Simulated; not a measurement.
System: Al₂O₃, space group R-3 (No. 148).

The given structure:
```
CELL_PARAMETERS angstrom
2.40092 1.38617 4.46845
-2.40092 1.38617 4.46845
0.00000 -2.77235 4.46845
ATOMIC_POSITIONS crystal
Al 0.00000 0.00000 0.00000
Al 0.50000 0.50000 0.50000
Al 0.69325 0.69325 0.69325
Al 0.30675 0.30675 0.30675
O 0.39628 0.10766 0.72059
O 0.89234 0.27941 0.60372
O 0.27941 0.60372 0.89234
O 0.72059 0.39628 0.10766
O 0.10766 0.72059 0.39628
O 0.60372 0.89234 0.27941
```

Calculation: all atoms of one element of a crystal moved along a line, all else fixed, by plane-wave density functional theory with PAW datasets, free energies less that of the undisturbed cell; scalar-relativistic. Level: r2SCAN, no spin polarisation.

- wave cutoff: 500 eV
- k mesh: 6×6×6
- occupations: Gaussian
- smearing width: 0.05 eV
- k shift: (0, 0, 0) (mesh steps)
- start: relaxed
- moved element: O
- direction: (0.9341, −0.04758, −0.3538) (Cartesian unit vector)

The points at displacement −0.375, −0.125, 0.25 and 0.5 follow from computed ones by symmetry.

What does the calculation give for the energy change and force along the direction (sum over moved atoms) against displacement? The displacement takes the values −0.5000, −0.3750, −0.2500, −0.1250, 0.0000, 0.1250, 0.2500, 0.3750, 0.4375, 0.5000 Å.

The energy rises on both sides of the starting structure, which is therefore a minimum along this path. The energy change is 10.3 eV/cell at displacement −0.5000 Å and 10.3 eV/cell at 0.5000 Å; the lowest computed point is at displacement 0.0000 Å (0.0 eV/cell). The force along the direction (sum over moved atoms) falls from 60 eV/Å at displacement −0.5000 Å to −60 eV/Å at 0.5000 Å, and changes sign near 0.00 Å. The harmonic force constant k (E = k x²/2 near the start) is 51.9 eV/Å².

| displacement (Å) | energy change (eV/cell) | force along the direction (sum over moved atoms) (eV/Å) |
| --- | --- | --- |
| −0.5000 | 10.3 | 60 |
| −0.3750 | 4.8 | 32 |
| −0.2500 | 1.8 | 16 |
| −0.1250 | 0.4 | 7 |
| 0.0000 | 0.0 | 0 |
| 0.1250 | 0.4 | −7 |
| 0.2500 | 1.8 | −16 |
| 0.3750 | 4.8 | −32 |
| 0.4375 | 7.1 | −44 |
| 0.5000 | 10.3 | −60 |

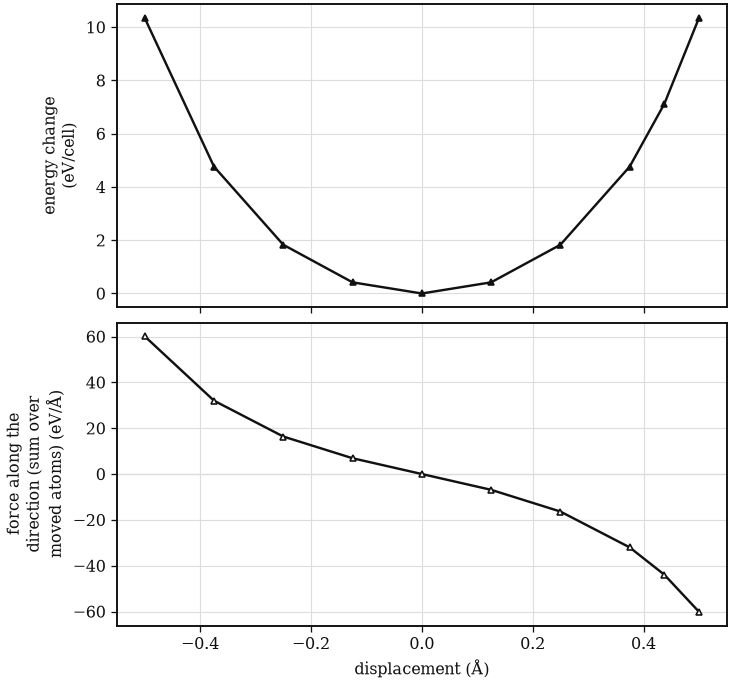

Timing: 6 of the runs behind this (r2SCAN single point; inputs of 10 atoms) needed 9.8 to 62 s of wall time each (median 47 s), on 2 threads of Arm Neoverse V1 or Arm Neoverse V2. Launch command: `dft run input.yaml --threads 2 --pin off --max-ram 5120MiB --backend cpu --events-out ev --progress --plain --runs-dir out`. The hosts were shared, so the times are rough. The program was a development build.
